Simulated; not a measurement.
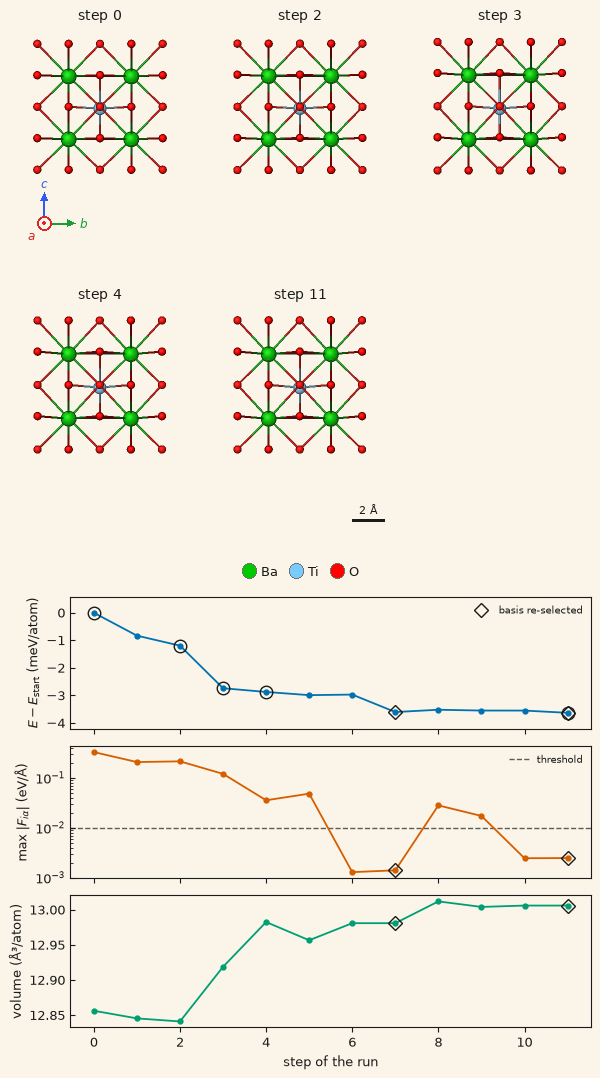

Frames of a relaxation of solid BaTiO₃ (set up in P4mm), marked on the history of the run. Style: ball-and-stick. Shown: the cell of the calculation, along the a axis.

The run lets cell and atoms move.

All numbers below come from Kohn-Sham DFT of a periodic cell, PBE with D4, built-in PAW.

Input file:
```yaml
crystal:
  lattice:
    - [3.9998, 0.0, 0.0]
    - [0.0, 3.9998, 0.0]
    - [0.0, 0.0, 4.018]
  atoms:
    - { symbol: Ba, position: [0.0, 0.0, 0.0] }
    - { symbol: Ti, position: [0.5, 0.5, 0.49] }
    - { symbol: O, position: [0.0, 0.5, 0.517] }
    - { symbol: O, position: [0.5, 0.0, 0.517] }
    - { symbol: O, position: [0.5, 0.5, 0.019] }
hamiltonian:
  xc: pbe
  pseudopotentials: { kind: paw }
  dispersion: d4
kpoints:
  mp_grid: { grid: [7, 7, 7] }
scf:
  occupations: { method: fermi_dirac, width: 0.05 }
output:
  forces: true
  stress: true
relax:
  f_tol: 0.01
  max_steps: 40
  cell: { stress_tol: 0.05 }
```

Launched with:
```bash
dft run input.yaml --threads 2 --pin off --max-ram 5120MiB --backend cpu --events-out ev --progress --plain --runs-dir out
```

Question: What happens along the run?

Answer: The energy falls by 3.6 meV per atom in 9 accepted moves (11 points after the start). The largest force component goes from 0.33 to 0.0025 eV/Å. The pressure goes from −0.45 to 0.00 GPa. The SCF was repeated twice at an unchanged geometry on a basis and grid sized afresh for the cell, which shifted the energy by 0.6 meV per atom at most. An O atom moves most relative to the cell: 0.063 Å along +c. Largest moves by element: O 0.063 Å, Ti 0.053 Å, Ba 0.026 Å. The drawn cell changes as follows: a = b 4.000 → 3.973 Å (−0.7 %), c 4.018 → 4.120 Å (+2.5 %); the volume changes by +1.2 %. Near-neighbour distances that change, for instance: O–Ti 2.126 → 2.295 Å, O–Ti 1.892 → 1.825 Å, Ba–O 2.884 → 2.937 Å, Ba–Ti 3.493 → 3.525 Å. Bond angles that change, for instance: Ti–O–Ti 173.8° → 170.1°, O–Ti–O 173.8° → 170.1°, Ba–O–Ba 176.9° → 173.2°. The space group stays P4mm (No. 99). Energy changes below include the shifts from bases selected anew. From step 0 to 2: an O atom moves most (0.02 Å), volume −0.1 %, energy −1.2 meV per atom. From step 2 to 3: an O atom moves most (0.04 Å), volume +0.6 %, energy −1.5 meV per atom. From step 3 to 4: volume +0.5 %, energy −0.1 meV per atom. From step 4 to 11: volume +0.2 %, energy −0.8 meV per atom.

| step | E − E(0), meV/atom | largest force component, eV/Å | pressure, GPa | volume, Å³/atom | note |
| --- | --- | --- | --- | --- | --- |
| 0 | 0.00 | 0.3304 | -0.45 | 12.856 |  |
| 1 | -0.83 | 0.2083 | -0.15 | 12.845 |  |
| 2 | -1.19 | 0.2153 | 0.04 | 12.841 |  |
| 3 | -2.74 | 0.1207 | 0.52 | 12.919 |  |
| 4 | -2.87 | 0.0357 | 0.16 | 12.983 |  |
| 5 | -2.99 | 0.0484 | 0.37 | 12.957 |  |
| 6 | -2.97 | 0.0013 | 0.02 | 12.981 |  |
| 7 | -3.60 | 0.0014 | 0.10 | 12.981 | same geometry, new basis |
| 8 | -3.52 | 0.0282 | -0.07 | 13.012 |  |
| 9 | -3.55 | 0.0173 | 0.07 | 13.004 |  |
| 10 | -3.55 | 0.0025 | 0.00 | 13.006 |  |
| 11 | -3.63 | 0.0025 | 0.00 | 13.006 | same geometry, new basis |

Run time: the PBE+D4 cell relaxation behind this (5 atoms in its input) took 31 s of wall time on 2 threads of Intel Xeon at 2.6 GHz (Ice Lake), with a peak memory of 0.49 GiB. The host was shared, so the time is rough. The program was a development build.
